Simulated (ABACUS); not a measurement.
## Electronic-structure run of SiC (part 2 of 2)

SiC (2 atoms in the cell); Kohn-Sham DFT of a periodic cell, PW91, PseudoDojo NC SR 0.5 PBE stringent, no spin polarisation (ABACUS 3.10.1); cutoff 1115.67 eV, 8×8×8 k-mesh, fermi-dirac of 0.05 eV. The structure derives from an entry of the Crystallography Open Database.

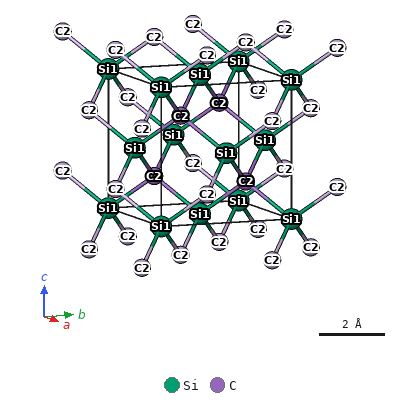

The structure (ball-and-stick view of the cell 4 times as large as that of the calculation, set on its symmetry axes, seen slightly off an axis; neighbours outside the cell are drawn fainter; atoms are numbered from 1 in the order of the input).

What the program printed, continued
```
 PW ALGORITHM --------------- ION=   1  ELEC=   2--------------------------------

 Density error is 0.0926639255792
                          Error Threshold = 0.00562914471762
----------------------------------------------------------
     Energy           Rydberg                 eV
----------------------------------------------------------
 E_KohnSham     -20.5582642738       -279.7095351140
 E_Harris       -21.1203101442       -287.3565614883
 E_Fermi        0.7728480544         10.5151372276
----------------------------------------------------------

 PW ALGORITHM --------------- ION=   1  ELEC=   3--------------------------------

 Density error is 0.00156835038563
                          Error Threshold = 0.00115829906974
----------------------------------------------------------
     Energy           Rydberg                 eV
----------------------------------------------------------
 E_KohnSham     -20.5754653665       -279.9435679860
 E_Harris       -20.5433057314       -279.5060137031
 E_Fermi        0.7442290721         10.1257559981
----------------------------------------------------------

 PW ALGORITHM --------------- ION=   1  ELEC=   4--------------------------------

 Density error is 7.13349037404e-05
                          Error Threshold = 1.96043798203e-05
----------------------------------------------------------
     Energy           Rydberg                 eV
----------------------------------------------------------
 E_KohnSham     -20.5756644164       -279.9462761987
 E_Harris       -20.5645232728       -279.7946931637
 E_Fermi        0.7473693577         10.1684817748
----------------------------------------------------------

 PW ALGORITHM --------------- ION=   1  ELEC=   5--------------------------------

 Density error is 6.52108816414e-07
                          Error Threshold = 8.91686296755e-07
----------------------------------------------------------
     Energy           Rydberg                 eV
----------------------------------------------------------
 E_KohnSham     -20.5756780113       -279.9464611667
 E_Harris       -20.5758614586       -279.9489570953
 E_Fermi        0.7479599342         10.1765169801
----------------------------------------------------------

 PW ALGORITHM --------------- ION=   1  ELEC=   6--------------------------------

 Density error is 9.31483972967e-09
                          Error Threshold = 8.15136020518e-09
----------------------------------------------------------
     Energy           Rydberg                 eV
----------------------------------------------------------
 E_KohnSham     -20.5756782216       -279.9464640276
 E_KS(sigma->0) -20.5756782209       -279.9464640191
 E_Harris       -20.5757630177       -279.9476177382
 E_band         2.1089843254         28.6942038185
 E_one_elec     5.6065876430         76.2815382814
 E_Hartree      2.3471838614         31.9350747687
 E_xc           -7.5982279552        -103.3791948937
 E_Ewald        -20.9312217695       -284.7838821670
 E_entropy(-TS) -0.0000000013        -0.0000000171
 E_descf        0.0000000000         0.0000000000
 E_exx          0.0000000000         0.0000000000
 E_Fermi        0.7480504713         10.1777488006
----------------------------------------------------------

 charge density convergence is achieved
 final etot is -279.94646403 eV
 EFERMI = 10.177748801 eV
The vacuum level is 7.1798641636 eV

 STATE ENERGY(eV) AND OCCUPATIONS    NSPIN == 1
 1/29 kpoint (Cartesian) = 0.0000 0.0000 0.0000 (447 pws)
       1       -5.91890     0.00390625
       2        9.47220     0.00390625
       3        9.47220     0.00390625
       4        9.47220     0.00390625
       5        15.7157    3.08524e-51
       6        16.8129    9.10214e-61
       7        16.8129    9.10214e-61
       8        16.8129    9.10214e-61
       9        24.0333        0.00000
      10        24.0333        0.00000
      11        25.9446        0.00000
      12        26.7860        0.00000
      13        26.7860        0.00000
      14        26.7860        0.00000

 2/29 kpoint (Cartesian) = 0.028683 0.028683 0.028683 (437 pws)
       1       -5.61464      0.0312500
       2        7.99245      0.0312500
       3        9.27189      0.0312500
       4        9.27189      0.0312500
       5        15.9634    1.74415e-52
       6        17.1624    6.70889e-63
       7        17.1624    6.70889e-63
       8        17.3232    2.69273e-64
       9        22.8173        0.00000
      10        22.8173        0.00000
      11        25.5605        0.00000
      12        27.5991        0.00000
      13        28.9752        0.00000
      14        28.9752        0.00000

 3/29 kpoint (Cartesian) = 0.057366 0.057366 0.057366 (431 pws)
       1       -4.72501      0.0312500
       2        5.18852      0.0312500
       3        8.86756      0.0312500
       4        8.86756      0.0312500
       5        15.4816    2.66638e-48
       6        17.4133    4.44470e-65
       7        17.4133    4.44470e-65
       8        18.8360    1.94981e-77
       9        22.6437        0.00000
      10        22.6437        0.00000
      11        24.6431        0.00000
      12        30.5227        0.00000
      13        32.1417        0.00000
      14        32.1417        0.00000

 4/29 kpoint (Cartesian) = 0.086049 0.086049 0.086049 (430 pws)
       1       -3.37298      0.0312500
       2        2.45354      0.0312500
       3        8.54036      0.0312500
       4        8.54036      0.0312500
       5        15.0659    1.08823e-44
       6        16.9913    2.05604e-61
       7        16.9913    2.05604e-61
       8        19.5138    2.53103e-83
       9        24.6156        0.00000
      10        24.6156        0.00000
      11        25.0212        0.00000
      12        32.0890        0.00000
      13        32.0890        0.00000
      14        32.3607        0.00000

 5/29 kpoint (Cartesian) = 0.11473 0.11473 0.11473 (433 pws)
       1       -2.35929      0.0156250
       2       0.951182      0.0156250
       3        8.42121      0.0156250
       4        8.42121      0.0156250
       5        14.9228    9.53170e-44
       6        16.7395    1.58266e-59
       7        16.7395    1.58266e-59
       8        19.5513    5.97808e-84
       9        25.6731        0.00000
      10        26.6998        0.00000
      11        26.6998        0.00000
      12        29.8828        0.00000
      13        29.8828        0.00000
      14        32.0108        0.00000

 6/29 kpoint (Cartesian) = 0.0000 0.0000 0.057366 (435 pws)
       1       -5.51311      0.0234375
       2        8.35918      0.0234375
       3        8.77810      0.0234375
       4        8.77810      0.0234375
       5        15.6869    3.29420e-50
       6        16.7049    4.73842e-59
       7        17.8646    4.00873e-69
       8        17.8646    4.00873e-69
       9        21.0154        0.00000
      10        24.4902        0.00000
      11        27.4703        0.00000
      12        27.6034        0.00000
      13        27.6034        0.00000
      14        29.0948        0.00000

[... levels at 23 further k points ...]

------------------------------------------------------------------------------------------
 TOTAL-FORCE (eV/Angstrom)
------------------------------------------------------------------------------------------
                       Si1         0.0000000000         0.0000000000         0.0000000000
                        C1         0.0000000000         0.0000000000         0.0000000000
------------------------------------------------------------------------------------------

----------------------------------------------------------------
 TOTAL-STRESS (KBAR)
----------------------------------------------------------------
        35.7863696874        -0.0000000000         0.0000000000
         0.0000000000        35.7863696874        -0.0000000000
         0.0000000000        -0.0000000000        35.7863696874
----------------------------------------------------------------
 TOTAL-PRESSURE: 35.786370 KBAR

 --------------------------------------------
 !FINAL_ETOT_IS -279.9464640276047476 eV
 --------------------------------------------
```

Standard output
```
ABACUS v3.10.1

               Atomic-orbital Based Ab-initio Computation at UStc

 dft_functional readin is: GGA_X_PW91+GGA_C_PW91
 dft_functional in pseudopot file is: PBE
 Please make sure this is what you need
 dft_functional readin is: GGA_X_PW91+GGA_C_PW91
 dft_functional in pseudopot file is: PBE
 Please make sure this is what you need
 UNIFORM GRID DIM        : 36 * 36 * 36
 UNIFORM GRID DIM(BIG)   : 36 * 36 * 36
func,idGGA_X_PW91 109
func,idGGA_C_PW91 134
 ---------------------------------------------------------
 Self-consistent calculations for electrons
 ---------------------------------------------------------
 SPIN    KPOINTS         PROCESSORS  THREADS
 1       29              4           4
 ---------------------------------------------------------
 Use plane wave basis
 ---------------------------------------------------------
 ELEMENT NATOM       XC
 Si      1
 C       1
 ---------------------------------------------------------
 Initial plane wave basis and FFT box
 ---------------------------------------------------------
 -------------------------------------------
 SELF-CONSISTENT :
 -------------------------------------------
 START CHARGE      : atomic
 ITER       ETOT/eV          EDIFF/eV         DRHO
 DA1     -2.78026211e+02   0.00000000e+00   4.5033e-01
 DA2     -2.79709535e+02  -1.68332447e+00   9.2664e-02
 DA3     -2.79943568e+02  -2.34032872e-01   1.5684e-03
 DA4     -2.79946276e+02  -2.70821272e-03   7.1335e-05
 DA5     -2.79946461e+02  -1.84968041e-04   6.5211e-07
 DA6     -2.79946464e+02  -2.86085512e-06   9.3148e-09
----------------------------------------------------------------
 TOTAL-STRESS (KBAR)
----------------------------------------------------------------
        35.7863696874        -0.0000000000         0.0000000000
         0.0000000000        35.7863696874        -0.0000000000
         0.0000000000        -0.0000000000        35.7863696874
----------------------------------------------------------------
 TOTAL-PRESSURE: 35.786370 KBAR
```

The run was set up as follows.

Input
```
INPUT_PARAMETERS
suffix              SiC
calculation         scf
basis_type          pw
pseudo_dir          ./
symmetry            1
dft_functional      GGA_X_PW91+GGA_C_PW91
ecutwfc             82
pseudo_rcut         7
nspin               1
nbands              14
ks_solver           dav
smearing_method     fd
smearing_sigma      0.00367493
scf_thr             1e-08
scf_nmax            100
mixing_type         broyden
mixing_beta         0.7
cal_force           1
cal_stress          1
out_chg             1
out_pot             2
out_elf             1
```

File STRU
```
ATOMIC_SPECIES
Si 28.0850 Si.upf
C 12.0110 C.upf

LATTICE_CONSTANT
1.8897261246

LATTICE_VECTORS
0.0000000000 2.1790000000 2.1790000000
2.1790000000 0.0000000000 2.1790000000
2.1790000000 2.1790000000 0.0000000000

ATOMIC_POSITIONS
Cartesian

Si
0.0
1
0.0000000000 0.0000000000 0.0000000000 1 1 1

C
0.0
1
3.2685000000 3.2685000000 3.2685000000 1 1 1
```

File KPT
```
K_POINTS
0
Gamma
8 8 8 0 0 0
```

Command:
```bash
OMP_NUM_THREADS=1 mpirun -np 4 abacus > log
```

Summary

```json
{"quantity": "outcome", "value": "converged"}
{"quantity": "space group (tolerance 0.01 Å)", "value": "F-43m (216)"}
{"quantity": "electrons treated", "value": "8"}
{"quantity": "free energy", "value": "−279.9465 eV"}
{"quantity": "Fermi energy of the self-consistent step", "value": "10.178 eV"}
{"quantity": "gap on the k-point mesh", "value": "1.40 eV"}
{"quantity": "pressure", "value": "3.58 GPa"}
{"quantity": "largest force (length of the vector)", "value": "under 0.001 eV/Å"}
{"quantity": "hardware", "value": "4 threads of Intel Xeon (Sapphire Rapids), 64 GiB of memory available, shared host"}
```
